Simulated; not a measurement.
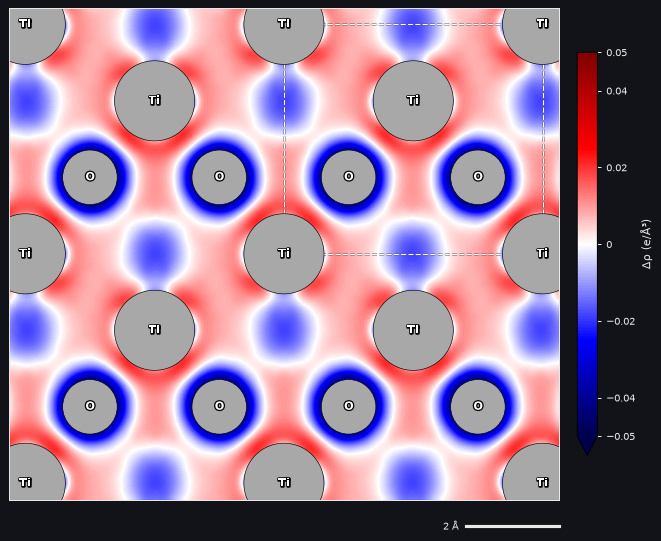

TiO. Difference of the valence pseudo-densities of two functionals at the same geometry, on the (110) plane of the calculation cell: one of LDA and r2SCAN less the other.

Space group P6₃/mmc; a cell that goes back to a database of computed crystals (as listed there, or changed since), not necessarily the ambient phase.

Both computed with an electronic-structure code (plane waves, PAW), on the same k-point mesh. Grey discs cover the atomic cores.

Q: Which was subtracted from which, and what does the map show?

A: It is LDA less r2SCAN. Against r2SCAN, LDA gives more density around Ti (+0.010 e/Å³ on average at 1.1 Å from the nucleus), less density around O (−0.024 e/Å³ on average at 0.7 Å from the nucleus) and a change of +0.015 e/Å³ at the midpoint of Ti–O.

Wall time of the runs with 4 atoms in the input: LDA single point, 2 s; r2SCAN band structure, 7.5 s. They ran on 2 threads of Arm Neoverse V1. Each time covers all that its run computed. The hosts were shared, so the times are rough. The program was a development build.
